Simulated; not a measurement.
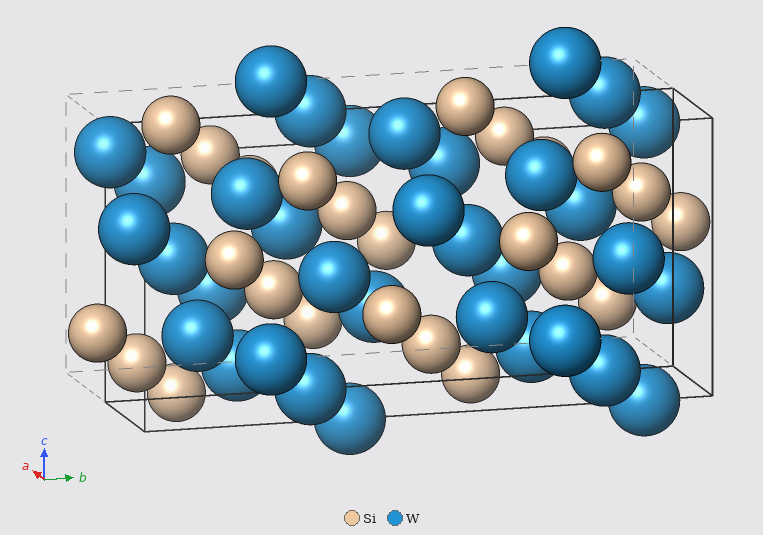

Shown here is a spheres-only view of the crystal, taken from a general direction. One conventional unit cell is drawn solid; the view covers 2×1×1 cells.

Si2W3, space group Pmc2_1 (No. 26), a = 3.27 Å, b = 13.66 Å, c = 6.58 Å, α = 90.00°, β = 90.00°, γ = 90.00°.

The numbers come from DFT PBEsol, scalar-relativistic, plane waves, PAW, using wavefunction cutoff 420 eV, k-points about 0.16 Å⁻¹ apart, Gaussian smearing of 0.15 eV, no spin polarisation.

### Classify it as metallic or gapped, with the value.

No gap: in this calculation bands cross the Fermi level.

### Under what pressure is the structure?

The computed pressure is -5.9 GPa (stretched: it would shrink). The stress isn't hydrostatic: its largest component is 6.5 GPa in size.

The structure was taken from a structure listed in the Materials Project. The crystal was then opened or pressed together across a cut. A calculation with the program used it as input.

At this level of theory the run's own cell isn't at rest (stretched, at -6 GPa and forces up to 2.1 eV/Å), so its distances can differ from those at equilibrium, the more so the softer the solid.

Time and hardware: the PBEsol single point behind this (20 atoms in its input) needed 59 s of wall time on 2 threads of Intel Xeon Platinum 8375C (Ice Lake), with a peak memory of 1.6 GiB. Command: `dft run input.yaml --threads 2 --pin off --max-ram 5120MiB --backend cpu --events-out ev --progress --plain --runs-dir out`. The host was shared, and the program was a development build.
